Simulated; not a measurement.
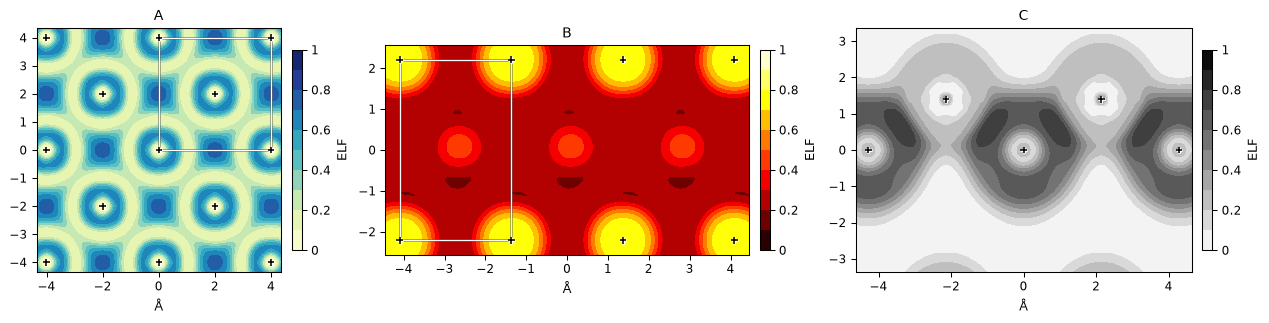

The electron localisation function of 3 systems, each on a plane through atoms (crosses mark nuclei in the plane).

All numbers below come from an electronic-structure code, Kohn-Sham DFT of a periodic cell, PBEsol, built-in PAW.

System 1: Ti, the (010) plane of the conventional cell. Space group Fm-3m; computed pressure about 4 GPa in this cell.

```
Ti
1.0
     4.00513    0.00000    0.00000
     0.00000    4.00513    0.00000
     0.00000    0.00000    4.00513
Ti
4
Direct
  0.00000 0.00000 0.00000
  0.50000 0.50000 0.00000
  0.50000 0.00000 0.50000
  0.00000 0.50000 0.50000
```

System 2: InGaAs2, the (100) plane of the conventional cell. Space group P-4m2; a structure from a database of computed crystals, not necessarily the ambient phase; computed pressure about −4 GPa in this cell.

System 3: Rh, the (100) plane of the conventional cell. Space group P-1; a structure from a database of computed crystals, not necessarily the ambient phase; changed on purpose from its base cell (atoms moved at random by about 0.05 A); not relaxed (largest force 0.8 eV/Å); computed pressure about −12 GPa in this cell.

```cif
data_structure
_symmetry_space_group_name_H-M 'P 1'
_symmetry_Int_Tables_number 1
_cell_length_a 2.7310
_cell_length_b 2.7310
_cell_length_c 4.4285
_cell_angle_alpha 90.000
_cell_angle_beta 90.000
_cell_angle_gamma 120.000
_cell_volume 28.60
loop_
_atom_site_label
_atom_site_type_symbol
_atom_site_fract_x
_atom_site_fract_y
_atom_site_fract_z
_atom_site_occupancy
Rh1 Rh 0.83088 0.14816 0.24079 1
Rh2 Rh 0.16912 0.85184 0.75921 1
```

> Match each panel to its system.

Panel A is system 1, Ti: the plane holds Ti. Ti–Ti (2.83 Å): the ELF is about 0.20 at the midpoint: no shared electron pair shows on this line. Panel B is system 3, Rh: the plane holds Rh. Rh–Rh (2.73 Å): the ELF is about 0.25 at the midpoint (no shared electron pair shows on this line). Panel C is system 2, InGaAs2: the plane holds As and Ga. Ga–As (2.56 Å): the ELF peaks at about 0.75 between the atoms.

Timing: 3 timed runs behind this (PBEsol single point) took 1.9 to 15 s of wall time each, on one thread of Intel Xeon at 2.3 GHz. Launch command: `dft run input.yaml --threads 1 --pin off --max-ram 3584MiB --backend cpu --events-out ev --progress --plain --runs-dir out`. The hosts were shared, so the times are rough. The program was a development build.
